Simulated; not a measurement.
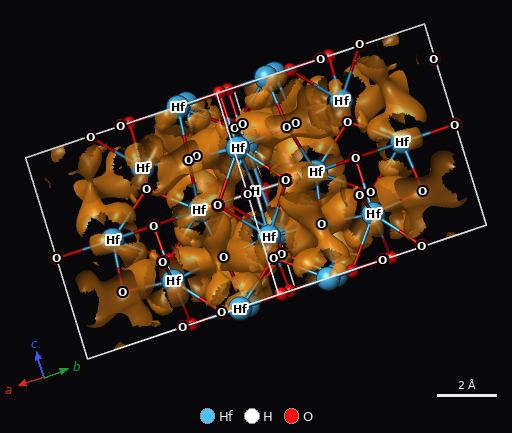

*H on an oxygen site in HfO2 (48-site supercell, charge −1 at the neutral defect's positions). Change of density from the neutral defect, for each electron added, positive where density is gained: orange surfaces at +0.003, none at −0.003 1/Å³, in the supercell (defect at the centre) seen at an oblique angle (the regions close to the nuclei are left out). Cores are masked to 1.0 Å (Hf), 0.4 Å (H) and 0.6 Å (O).*

Host space group P2_12_12; k mesh 2×2×2, Gaussian smearing of 0.05 eV; spin-polarised; the charge is compensated by a uniform background, with no correction for the cell's size. The host cell comes from a database of computed structures, not from a measurement. Periodic copies of the defect are only 8.7 Å apart, so its states may overlap. The defect started at one place with small seeded moments; other sites and spin states weren't tried.

All numbers below come from DFT PBE, scalar-relativistic, plane waves, PAW.

Core electrons are frozen (PAW), so the fields are smoothed inside the atomic spheres.

Q: Where does the charge come from or go?

A: The map is the change of the whole density, so it holds the host's screening as well as the carrier: under 10 % of it stands above the even share that like atoms far from the site hold, and about 15 % lies on the five atoms within 2.3 Å of the site, out of 48. Shares are sums over atomic cells sized by the Bader volumes. Neither charge state keeps a moment in this calculation; in the one with an odd electron count both spins share partly filled bands, which isn't shown to be the ground state. The charged cell has no gap at its Fermi level and the moment changes by less than the charge: the charge is exchanged largely with partly filled bands or levels, so in this small cell it isn't a clean charge state of the defect, whatever the isolated defect does. The neutral cell has no gap at its Fermi level: its highest electrons sit in a partly filled band, so moments needn't be whole; PBE's narrow gaps, its spreading of carriers and the small cell can add to this.

Run times: 5.9 min (charged defect), 25 s (perfect supercell) and 5 min (neutral defect), on 4 threads of Arm Neoverse V1, on a shared host.
